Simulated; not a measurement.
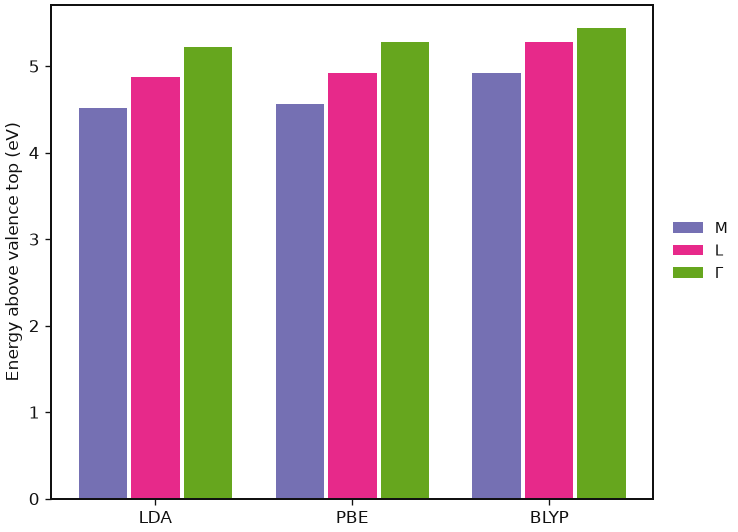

Lowest conduction level at each named k point, counted from the valence-band top at Γ, by several methods on one cell of C, space group P6_3/mmc, 8 atoms in the cell, volume scaled by a factor 0.96; a = 2.488 Å, c = 8.126 Å (hexagonal axes). All runs are without spin-orbit coupling and carry no moments. The cell is at 22 GPa in PBE. The smallest gap lies off these points.

| method | program | M (eV) | L (eV) | Γ (eV) |
| --- | --- | --- | --- | --- |
| LDA | unnamed code | 4.51 | 4.87 | 5.22 |
| PBE | unnamed code | 4.56 | 4.92 | 5.28 |
| BLYP | unnamed code | 4.92 | 5.28 | 5.44 |

One method is left out: r2SCAN. Predict its row. It was run as: r2SCAN with D4 dispersion, built-in PAW, 12×12×4 k mesh, 500 eV cutoff, Fermi-Dirac smearing of 0.05 eV.

Answer. r2SCAN gives 4.80 eV at M, 5.18 eV at L and 5.54 eV at Γ, which is +0.24 eV from PBE at M.

Does r2SCAN shift these levels rigidly from PBE?

Answer. The shifts are +0.24 eV at M, +0.26 eV at L and +0.26 eV at Γ, and at points that aren't plotted +0.31 eV (A), +0.41 eV (K) and +0.33 eV (H): over the named points that both runs hold, a spread of 0.18 eV on a mean of 0.30 eV, so one shift doesn't describe them.

How do the methods rank at M?

Answer. From low to high: LDA 4.51, PBE 4.56, r2SCAN 4.80, BLYP 4.92 eV. Too close to rank are LDA against PBE (different potentials and cutoffs).

Settings. LDA: JTH PAW LDA, 12×12×4 k mesh, 780 eV cutoff, Fermi-Dirac smearing of 0.05 eV. PBE: built-in PAW, 12×12×4 k mesh, 420 eV cutoff, Fermi-Dirac smearing of 0.05 eV. BLYP: BLYP with D4 dispersion, built-in PAW, 12×12×4 k mesh, 420 eV cutoff, Fermi-Dirac smearing of 0.05 eV.

These are four of the 17 methods that were run on this cell. LDA, GGA and most meta-GGA functionals understate gaps. This is a hexagonal form of diamond, not graphite. r2SCAN and BLYP: the PAW data sets were made with another functional. Over all k points computed the smallest gap is 4.48 eV in LDA, 4.52 eV in PBE, 4.75 eV in r2SCAN and 4.86 eV in BLYP, from the valence top at Γ to the conduction bottom at (0, 0.417, 0) in reduced coordinates.

Wall-clock times with 8 atoms in the input: PBE single point, 1 s on 4 threads; BLYP+D4 single point, 4 s on 2 threads; r2SCAN+D4 single point, 4.9 s on 2 threads; LDA single point, 5 s on 2 threads. They ran on AMD EPYC 7R43 (Zen 3) or Arm Neoverse V1. Launch command of the longest: `dft run input.yaml --threads 2 --pin off --max-ram 5120MiB --backend cpu --events-out ev --progress --plain --runs-dir out`. Each time covers all that its run computed. The hosts were shared, and the program was a development build.
